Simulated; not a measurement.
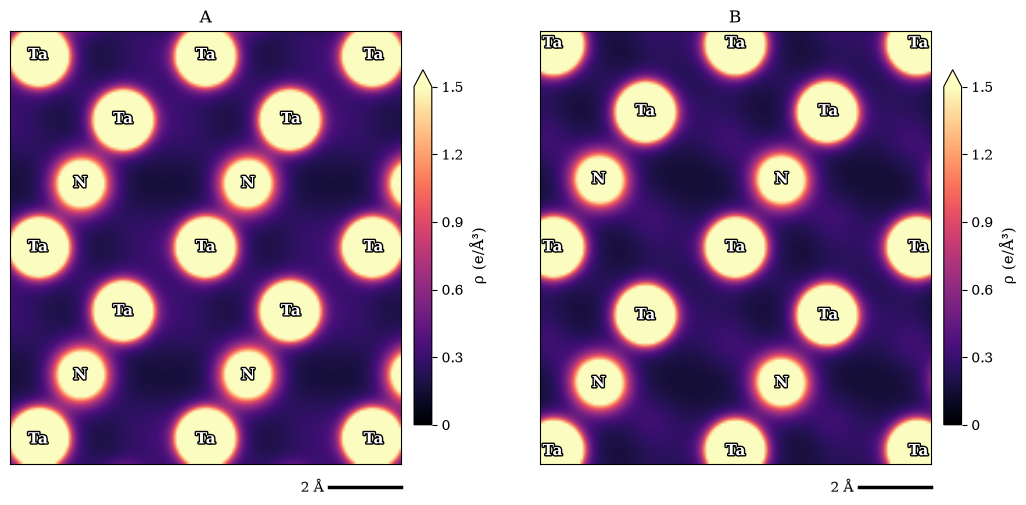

Ta₂N. The valence electron density of two cells that differ in size and shape, on the (110) plane of each (indices in the axes of the calculation cell), at one length scale and on one colour scale: B has 13.8 Å³ an atom and A 12.7.

A point of a scan over the structure, not its minimum; a cell that goes back to a database of computed crystals (as listed there, or changed since), not necessarily the ambient phase; computed without spin polarisation; PAW files of the earlier set (soft_1).

Computed with DFT PBEsol, scalar-relativistic, plane waves, PAW.

The larger cell:

```
CELL_PARAMETERS angstrom
3.07826 -0.21548 0.00000
-1.72574 2.77359 0.00000
0.00000 0.00000 5.07719
ATOMIC_POSITIONS crystal
Ta 0.66667 0.33333 0.74637
Ta 0.33333 0.66667 0.25363
N 0.00000 0.00000 0.00000
```

The smaller cell: a = 3.078 Å, b = 3.078 Å, c = 4.655 Å, α = 90.00°, β = 90.00°, γ = 120.00°.

### What changes from the larger cell to the smaller?

From the larger cell to the smaller, one Ta–N contact goes from 2.28 to 2.13 Å, and the density at its midpoint from 0.47 to 0.66 e/Å³; the pressure goes from −9 to 12 GPa.

Timing: of two timed runs behind this (PBEsol single point; inputs of 3 atoms), the shorter took 3.4 s of wall time and the longer 16 s, on 2 threads of Intel Xeon 6975P-C (Granite Rapids). The hosts were shared with other jobs. The program was a development build.
